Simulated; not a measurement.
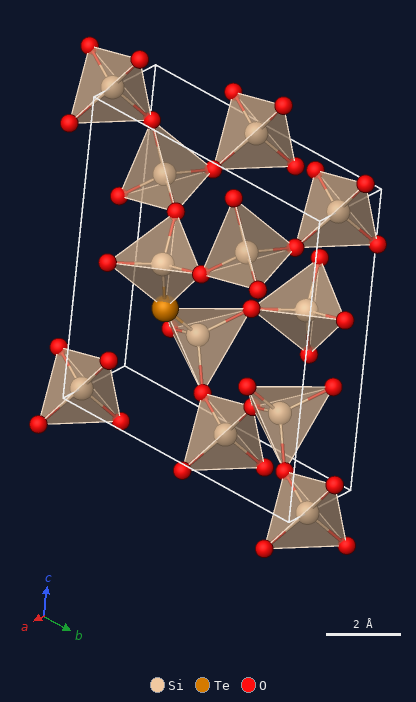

**Figure 1.** The input geometry (polyhedral view of the reduced cell, seen slightly off an axis; polyhedra are completed across the faces of the cell).

# Geometry relaxation, with input and output: Si₈TeO₁₅ (part 1 of 3)

- system: Si₈TeO₁₅ (defect cell, 24 atoms in the cell)
- method: DFT, PBE, plane-wave PAW, default files, scalar-relativistic, no spin polarisation

The structure derives from a Materials Project entry. It belongs to a series of runs on one base structure; here: Te on a O site, charge +0, ions relaxed.

**Input**
```yaml
crystal:
  lattice:
    - [0.0, 4.99264721, 6.93392642]
    - [4.99264721, 0.0, 6.93392642]
    - [4.99264721, 4.99264721, 0.0]
  atoms:
    - { symbol: Si, position: [0.25, 0.25, 0.4486584] }
    - { symbol: Si, position: [0.75, 0.75, 0.9486584] }
    - { symbol: Si, position: [0.0736584, 0.6763416, 0.125] }
    - { symbol: Si, position: [0.5736584, 0.1763416, 0.625] }
    - { symbol: Si, position: [0.4263416, 0.8236584, 0.375] }
    - { symbol: Si, position: [0.9263416, 0.3236584, 0.875] }
    - { symbol: Si, position: [0.0, 0.0, 0.3013416] }
    - { symbol: Si, position: [0.5, 0.5, 0.8013416] }
    - { symbol: Te, position: [0.093963175, 0.226145315, 0.667423275] }
    - { symbol: O, position: [0.593963175, 0.726145315, 0.167423275] }
    - { symbol: O, position: [0.476145315, 0.343963175, 0.762468235] }
    - { symbol: O, position: [0.976145315, 0.843963175, 0.262468235] }
    - { symbol: O, position: [0.406036825, 0.273854685, 0.487531765] }
    - { symbol: O, position: [0.906036825, 0.773854685, 0.987531765] }
    - { symbol: O, position: [0.207576725, 0.862531765, 0.398854685] }
    - { symbol: O, position: [0.707576725, 0.362531765, 0.898854685] }
    - { symbol: O, position: [0.023854685, 0.156036825, 0.082576725] }
    - { symbol: O, position: [0.523854685, 0.656036825, 0.582576725] }
    - { symbol: O, position: [0.387468235, 0.042423275, 0.351145315] }
    - { symbol: O, position: [0.887468235, 0.542423275, 0.851145315] }
    - { symbol: O, position: [0.292423275, 0.637468235, 0.968963175] }
    - { symbol: O, position: [0.792423275, 0.137468235, 0.468963175] }
    - { symbol: O, position: [0.112531765, 0.457576725, 0.281036825] }
    - { symbol: O, position: [0.612531765, 0.957576725, 0.781036825] }
kpoints:
  mp_grid: { grid: [3, 3, 3] }
scf:
  occupations: { method: fermi_dirac, width: 0.01 }
hamiltonian:
  xc: pbe
  pseudopotentials: { kind: paw }
output:
  forces: true
  stress: true
  populations: true
  efg: { quadrupole_moments_barn: { O: -0.02558 }, contact_densities: true }
relax:
  f_tol: 0.03
  max_steps: 40
```

Machine: 1 thread of Arm Neoverse V1, 24 GiB of memory available, shared host.

Launched with:
```bash
dft run input.yaml --threads 1 --pin off --max-ram 3072MiB --backend cpu --events-out ev --progress --plain --runs-dir out
```

**What the program printed**
```
Warning: output.stress: scf.convergence.dr2_threshold = 1e-7 eV (the SCF's general default) is looser than the 2.4e-9 eV advised for a printed stress (1e-10 eV for each atom of the cell: 24). What an SCF threshold leaves in a stress goes as its square root, and in the free energy as the threshold itself, and one threshold admits the most on a small cell: of the crystals measured, under no hybrid functional and no lock of the moments, on runs that ended without the residual-converged pass, on stresses that held no estimate of that error, the worst erred by over 100 MPa in a component at 1e-7 eV an atom and by under 5 at 1e-10. Every solve of this run answers to scf.convergence.dr2_threshold, and the tensor of one is reported: a single SCF on the reported geometry and on this run's grids (its basis.xc_grid and basis.ecutrho_ratio typed), with scf.convergence.dr2_threshold at 2.4e-9 eV or tighter, prints it and tightens no other solve. Else set scf.convergence.dr2_threshold to 2.4e-9 eV or tighter. The threshold is an SCF's pass mark: one that does not reach it within its budget of iterations ends unconverged, or closes short of it on a stop that the run arms, and scf.convergence.dr2_threshold's page says what that costs each kind of run
Te: output.efg is read without spin–orbit coupling, which moves field gradients at and beside such atoms by some per cent and up to a factor of two; PAW files take it under magnetization.noncollinear and magnetization.spin_orbit
Engine: dft, aarch64-unknown-linux-gnu
Pseudopotentials: kind: paw
Pseudopotential: Si, paw, valence charge 4, recommended cutoff 420 eV (normal), Si.paw
Pseudopotential: Te, paw, valence charge 16, recommended cutoff 420 eV (normal), Te.paw
Pseudopotential: O, paw, valence charge 6, recommended cutoff 420 eV (normal), O.paw
Functional definition: PBE
  parameter kappa = 0.804
  parameter beta = 0.06672455060314922
  exchange = pbe_x(kappa = kappa, mu = beta*pi^2/3)
  correlation = pbe_c(beta = beta)
Crystal: 24 atoms, lattice volume = 345.677 Å³
Basis set: ecut = 420 eV, 6715 PW (Γ), exchange–correlation on 120×120×96 points (8 copies of the dense FFT grid, shifted against one another)
Bands: 93, of which v1, the nominal top of the filled ones, is band 69 counted from 1 (68 counted from 0)
Symmetry: 1 space group operations
Space group: P1 (ITA 1), of the structure as read, at distance tolerance 7.0e-5 Å
k-points: 14 of 27 (time reversal used)
Non-local potential: Si, projectors of the file, l = 0: 2, l = 1: 2, l = 2: 2
Non-local potential: Te, projectors of the file, l = 0: 2, l = 1: 2, l = 2: 2, l = 3: 2
Non-local potential: O, projectors of the file, l = 0: 2, l = 1: 2, l = 2: 1
PAW form: soft (Blöchl's): semilocal exchange-correlation on the pseudo side does not see the compensation charge
PAW one-centre angular grid: Si, 110 points (default); XC on 64 Gauss nodes
PAW one-centre angular grid: Te, 590 points (default); XC on 64 Gauss nodes
PAW one-centre angular grid: O, 110 points (default); XC on 64 Gauss nodes
Initial density: superposition of atomic densities (neutral atoms: chi_scale 0, normalization atom), corrected by the library's trained network
Initial wavefunctions: pseudopotential atomic-orbital guess
Functional: x = pbe(κ = 0.804, μ = 0.2195149727645171), c = pbe(β = 0.06672455060314922)
SCF iter   1: F=—  HF=-20574.606513 eV  |F-HF|=—  |Δ(HF+E_count)|=         —  Δρ=1.25e-2  dr2=2.10e0  ethr=1.77e-3  ⟨swp⟩=7.0  Hψ=6733  notcnv=0  defer=86
preconditioner: auto → Resta (q_TF=auto, 2.341 Å⁻¹)  ε∞=2.9  [insulator: Δε(μ)=3.736 eV  Ē_g=16.464 eV  σ=0.010 eV  W_gap=1.00  n_scr=68 (ndim 8)  ℏωp=22.6 eV  f_vac=0.213  D(μ)=0.00/eV (n_scr^D=0)  ε∞_Penn≈2.9]
SCF iter   2: F=—  HF=-20573.932081 eV  |F-HF|=—  |Δ(HF+E_count)|=   6.74e-1  Δρ=6.23e-3  dr2=5.08e-1  ethr=1.52e-3  ⟨swp⟩=3.1  Hψ=1724  notcnv=0  defer=264
SCF iter   3: F=—  HF=-20573.731956 eV  |F-HF|=—  |Δ(HF+E_count)|=   2.00e-1  Δρ=3.56e-3  dr2=4.69e-2  ethr=3.68e-4  ⟨swp⟩=4.1  Hψ=2387  notcnv=0  defer=264
SCF iter   4: F=—  HF=-20573.720360 eV  |F-HF|=—  |Δ(HF+E_count)|=   1.16e-2  Δρ=1.38e-3  dr2=6.38e-3  ethr=3.40e-5  ⟨swp⟩=4.0  Hψ=2082  notcnv=0  defer=264
SCF iter   5: F=—  HF=-20573.720531 eV  |F-HF|=—  |Δ(HF+E_count)|=   1.71e-4  Δρ=4.30e-4  dr2=6.23e-4  ethr=4.63e-6  ⟨swp⟩=2.1  Hψ=2061  notcnv=0  defer=264
SCF iter   6: F=—  HF=-20573.720650 eV  |F-HF|=—  |Δ(HF+E_count)|=   1.19e-4  Δρ=1.76e-4  dr2=9.39e-5  ethr=4.52e-7  ⟨swp⟩=2.0  Hψ=2070  notcnv=0  defer=264
SCF iter   7: F=-20573.720684 eV  HF=-20573.720687 eV  |F-HF|=2.82e-6  |Δ(HF+E_count)|=   3.75e-5  Δρ=8.00e-5  dr2=1.83e-5  ethr=1.63e-8  ⟨swp⟩=5.3  Hψ=4813  notcnv=0
SCF 1 converged in 7 iterations: F = -20573.720684 eV  dr2 = 1.83e-5
  greatest PAW one-centre occupation: 1.011 electrons in one spin orbital (limit 2), on the Te atom at site 8 (counted from 0), in its partial waves of l = 2
relax step   1: F+E_penalty+E_count = -20573.72068428 eV  Δ(F+E_penalty+E_count) = +0.000e0 eV  max|allowed force component| = 4.924e1 eV/Å  Δτ_max = 0.0000 Å  (7 SCF iters, dr2 threshold 2.25e-5 eV, accepted)
Initial density: handed on by an earlier stage of this run
Initial wavefunctions: those handed on with the density
iter 1 solved again at ethr=7.41e-4 eV; its pass at ethr=3.10e-3 eV (dr2=1.02e0 eV) is discarded
SCF iter   1: F=—  HF=-20590.765536 eV  |F-HF|=—  |Δ(HF+E_count)|=         —  Δρ=1.60e-2  dr2=1.05e0  ethr=7.41e-4  ⟨swp⟩=1.0  Hψ=5480  notcnv=0  defer=226
preconditioner: auto → Resta (q_TF=auto, 2.341 Å⁻¹)  ε∞=2.9  [insulator: Δε(μ)=3.991 eV  Ē_g=16.411 eV  σ=0.010 eV  W_gap=1.00  n_scr=68 (ndim 8)  ℏωp=22.6 eV  f_vac=0.204  D(μ)=0.00/eV (n_scr^D=0)  ε∞_Penn≈2.9]
SCF iter   2: F=—  HF=-20590.507119 eV  |F-HF|=—  |Δ(HF+E_count)|=   2.58e-1  Δρ=7.30e-3  dr2=1.47e-1  ethr=7.41e-4  ⟨swp⟩=3.1  Hψ=2174  notcnv=0  defer=226
SCF iter   3: F=—  HF=-20590.485953 eV  |F-HF|=—  |Δ(HF+E_count)|=   2.12e-2  Δρ=2.39e-3  dr2=1.53e-2  ethr=1.07e-4  ⟨swp⟩=3.0  Hψ=2208  notcnv=0  defer=244
SCF iter   4: F=—  HF=-20590.486642 eV  |F-HF|=—  |Δ(HF+E_count)|=   6.89e-4  Δρ=1.07e-3  dr2=3.55e-3  ethr=1.11e-5  ⟨swp⟩=3.0  Hψ=2248  notcnv=0  defer=244
SCF iter   5: F=—  HF=-20590.486310 eV  |F-HF|=—  |Δ(HF+E_count)|=   3.31e-4  Δρ=2.55e-4  dr2=3.13e-4  ethr=2.57e-6  ⟨swp⟩=2.0  Hψ=2105  notcnv=0  defer=248
SCF iter   6: F=—  HF=-20590.486515 eV  |F-HF|=—  |Δ(HF+E_count)|=   2.05e-4  Δρ=1.15e-4  dr2=3.60e-5  ethr=2.27e-7  ⟨swp⟩=2.2  Hψ=1990  notcnv=0  defer=248
SCF iter   7: F=-20590.486521 eV  HF=-20590.486521 eV  |F-HF|=7.32e-9  |Δ(HF+E_count)|=   6.46e-6  Δρ=4.19e-5  dr2=5.25e-6  ethr=2.61e-8  ⟨swp⟩=4.0  Hψ=4183  notcnv=0
SCF 2 converged in 7 iterations: F = -20590.486521 eV  dr2 = 5.25e-6
[... from here on the iterations of each SCF are left out, up to the last one ...]
relax step   2: F+E_penalty+E_count = -20590.48652140 eV  Δ(F+E_penalty+E_count) = -1.677e1 eV  max|allowed force component| = 1.771e1 eV/Å  Δτ_max = 0.1948 Å  (7 SCF iters, dr2 threshold 1.00e-4 eV, accepted)
preconditioner: auto → Resta (q_TF=auto, 2.341 Å⁻¹)  ε∞=2.9  [insulator: Δε(μ)=3.283 eV  Ē_g=16.365 eV  σ=0.010 eV  W_gap=1.00  n_scr=68 (ndim 8)  ℏωp=22.6 eV  f_vac=0.194  D(μ)=0.00/eV (n_scr^D=0)  ε∞_Penn≈2.9]
SCF 3 converged in 6 iterations: F = -20596.059029 eV  dr2 = 8.33e-6
relax step   3: F+E_penalty+E_count = -20596.05902934 eV  Δ(F+E_penalty+E_count) = -5.573e0 eV  max|allowed force component| = 8.166e0 eV/Å  Δτ_max = 0.1982 Å  (6 SCF iters, dr2 threshold 1.00e-4 eV, accepted)
preconditioner: auto → Resta (q_TF=auto, 2.341 Å⁻¹)  ε∞=2.9  [insulator: Δε(μ)=2.855 eV  Ē_g=16.302 eV  σ=0.010 eV  W_gap=1.00  n_scr=68 (ndim 8)  ℏωp=22.6 eV  f_vac=0.187  D(μ)=0.00/eV (n_scr^D=0)  ε∞_Penn≈2.9]
SCF 4 converged in 6 iterations: F = -20598.380783 eV  dr2 = 4.20e-6
relax step   4: F+E_penalty+E_count = -20598.38078296 eV  Δ(F+E_penalty+E_count) = -2.322e0 eV  max|allowed force component| = 4.383e0 eV/Å  Δτ_max = 0.1949 Å  (6 SCF iters, dr2 threshold 1.00e-4 eV, accepted)
preconditioner: auto → Resta (q_TF=auto, 2.341 Å⁻¹)  ε∞=2.9  [insulator: Δε(μ)=2.779 eV  Ē_g=16.195 eV  σ=0.010 eV  W_gap=1.00  n_scr=68 (ndim 8)  ℏωp=22.6 eV  f_vac=0.181  D(μ)=0.00/eV (n_scr^D=0)  ε∞_Penn≈2.9]
SCF 5 converged in 6 iterations: F = -20599.791032 eV  dr2 = 4.47e-6
relax step   5: F+E_penalty+E_count = -20599.79103232 eV  Δ(F+E_penalty+E_count) = -1.410e0 eV  max|allowed force component| = 1.895e0 eV/Å  Δτ_max = 0.1992 Å  (6 SCF iters, dr2 threshold 1.00e-4 eV, accepted)
preconditioner: auto → Resta (q_TF=auto, 2.341 Å⁻¹)  ε∞=3.0  [insulator: Δε(μ)=3.116 eV  Ē_g=16.008 eV  σ=0.010 eV  W_gap=1.00  n_scr=68 (ndim 8)  ℏωp=22.6 eV  f_vac=0.172  D(μ)=0.00/eV (n_scr^D=0)  ε∞_Penn≈3.0]
SCF 6 converged in 7 iterations: F = -20600.946217 eV  dr2 = 6.91e-6
relax step   6: F+E_penalty+E_count = -20600.94621668 eV  Δ(F+E_penalty+E_count) = -1.155e0 eV  max|allowed force component| = 1.259e0 eV/Å  Δτ_max = 0.2000 Å  (7 SCF iters, dr2 threshold 1.00e-4 eV, accepted)
preconditioner: auto → Resta (q_TF=auto, 2.341 Å⁻¹)  ε∞=3.0  [insulator: Δε(μ)=3.237 eV  Ē_g=15.907 eV  σ=0.010 eV  W_gap=1.00  n_scr=68 (ndim 8)  ℏωp=22.6 eV  f_vac=0.166  D(μ)=0.00/eV (n_scr^D=0)  ε∞_Penn≈3.0]
SCF 7 converged in 6 iterations: F = -20601.271877 eV  dr2 = 1.24e-5
relax step   7: F+E_penalty+E_count = -20601.27187715 eV  Δ(F+E_penalty+E_count) = -3.257e-1 eV  max|allowed force component| = 3.405e-1 eV/Å  Δτ_max = 0.2000 Å  (6 SCF iters, dr2 threshold 1.00e-4 eV, accepted)
preconditioner: auto → Resta (q_TF=auto, 2.341 Å⁻¹)  ε∞=3.0  [insulator: Δε(μ)=3.328 eV  Ē_g=15.871 eV  σ=0.010 eV  W_gap=1.00  n_scr=68 (ndim 8)  ℏωp=22.6 eV  f_vac=0.166  D(μ)=0.00/eV (n_scr^D=0)  ε∞_Penn≈3.0]
SCF 8 converged in 7 iterations: F = -20601.326772 eV  dr2 = 2.32e-6
relax step   8: F+E_penalty+E_count = -20601.32677176 eV  Δ(F+E_penalty+E_count) = -5.489e-2 eV  max|allowed force component| = 5.075e-1 eV/Å  Δτ_max = 0.2000 Å  (7 SCF iters, dr2 threshold 8.48e-6 eV, accepted)
preconditioner: auto → Resta (q_TF=auto, 2.341 Å⁻¹)  ε∞=3.0  [insulator: Δε(μ)=3.419 eV  Ē_g=15.932 eV  σ=0.010 eV  W_gap=1.00  n_scr=68 (ndim 8)  ℏωp=22.6 eV  f_vac=0.169  D(μ)=0.00/eV (n_scr^D=0)  ε∞_Penn≈3.0]
SCF 9 converged in 6 iterations: F = -20601.380176 eV  dr2 = 3.88e-6
relax step   9: F+E_penalty+E_count = -20601.38017623 eV  Δ(F+E_penalty+E_count) = -5.340e-2 eV  max|allowed force component| = 1.099e-1 eV/Å  Δτ_max = 0.0951 Å  (6 SCF iters, dr2 threshold 1.88e-5 eV, accepted)
preconditioner: auto → Resta (q_TF=auto, 2.341 Å⁻¹)  ε∞=3.0  [insulator: Δε(μ)=3.423 eV  Ē_g=15.930 eV  σ=0.010 eV  W_gap=1.00  n_scr=68 (ndim 8)  ℏωp=22.6 eV  f_vac=0.169  D(μ)=0.00/eV (n_scr^D=0)  ε∞_Penn≈3.0]
SCF 10 converged in 8 iterations: F = -20601.384659 eV  dr2 = 5.15e-9
relax step  10: F+E_penalty+E_count = -20601.38465940 eV  Δ(F+E_penalty+E_count) = -4.483e-3 eV  max|allowed force component| = 4.021e-2 eV/Å  Δτ_max = 0.0499 Å  (8 SCF iters, accepted)
preconditioner: auto → Resta (q_TF=auto, 2.341 Å⁻¹)  ε∞=3.0  [insulator: Δε(μ)=3.447 eV  Ē_g=15.927 eV  σ=0.010 eV  W_gap=1.00  n_scr=68 (ndim 8)  ℏωp=22.6 eV  f_vac=0.169  D(μ)=0.00/eV (n_scr^D=0)  ε∞_Penn≈3.0]
SCF 11 converged in 8 iterations: F = -20601.386078 eV  dr2 = 4.34e-9
relax step  11: F+E_penalty+E_count = -20601.38607832 eV  Δ(F+E_penalty+E_count) = -1.419e-3 eV  max|allowed force component| = 5.607e-2 eV/Å  Δτ_max = 0.0440 Å  (8 SCF iters, accepted)
preconditioner: auto → Resta (q_TF=auto, 2.341 Å⁻¹)  ε∞=3.0  [insulator: Δε(μ)=3.482 eV  Ē_g=15.951 eV  σ=0.010 eV  W_gap=1.00  n_scr=68 (ndim 8)  ℏωp=22.6 eV  f_vac=0.171  D(μ)=0.00/eV (n_scr^D=0)  ε∞_Penn≈3.0]
SCF 12 converged in 8 iterations: F = -20601.375532 eV  dr2 = 1.12e-8
relax step  12: F+E_penalty+E_count = -20601.37553202 eV  Δ(F+E_penalty+E_count) = +1.055e-2 eV  max|allowed force component| = 1.671e-1 eV/Å  Δτ_max = 0.0621 Å  (8 SCF iters, rejected (line search))
```

The run behind this (24 atoms in its input) took 11 min of wall time on one thread of Arm Neoverse V1. The machine was shared with other jobs. The program was a development build.
